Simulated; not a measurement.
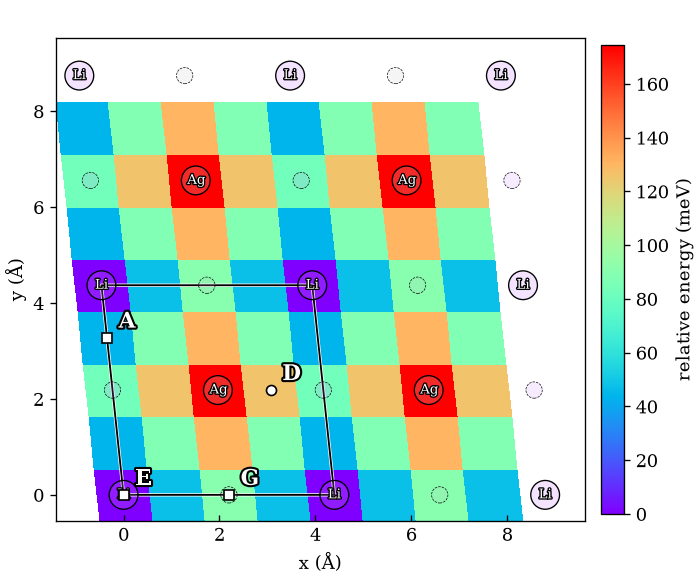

CO on a LiAg(110) slab cut from the I4_1/amd phase, its upper half relaxed before the scan (8 atoms of substrate and one adsorbate in a 1 × 1 cell). CO (O end down) is moved over the surface cell at a fixed height above a rigid substrate; the origin of the map has the adsorbate above Li7; the height is held at 2.70 Å. Places are given modulo a cell vector. The map is drawn in real space over the plane of the surface. The scan uses a 4 × 4 grid; 10 points were computed and 6 follow by symmetry. Energies: meV, counted from the lowest grid point. With one adsorbate in each 1 × 1 cell, its nearest image is 4.4 Å away, so neighbouring adsorbates interact. At a fixed height the lowest place need not be the adsorption site. The runs have no spin polarisation; a magnetic state may lie lower. Method: DFT PBE+D3(BJ), scalar-relativistic, plane waves, PAW. Settings: cutoff 420 eV, k-mesh 6×6×1, gaussian smearing 0.1 eV, no spin polarisation.

In the figure: one coloured cell a grid point, labelled circles for the atoms of the top layer and small ones for the second layer, the outline of one cell of the 2 × 2 shown, lettered points.

> Is G the lowest point of the computed grid?

No. G lies 90 meV above the lowest grid point, which is at the top site over a surface Li atom, (0/4, 0/4) of the cell vectors.

> Rank the lettered points by energy, lowest first.

E (0 meV), A (44 meV), G (90 meV), D (126 meV).

Run time: the run behind this (10 atoms in its input) took 13 min on one thread of Arm Neoverse V1. The command was `dft run input.yaml --threads 1 --pin off --max-ram 3072MiB --backend cpu --events-out ev --progress --plain --runs-dir out`. The host was shared with other jobs. The program was a development build.
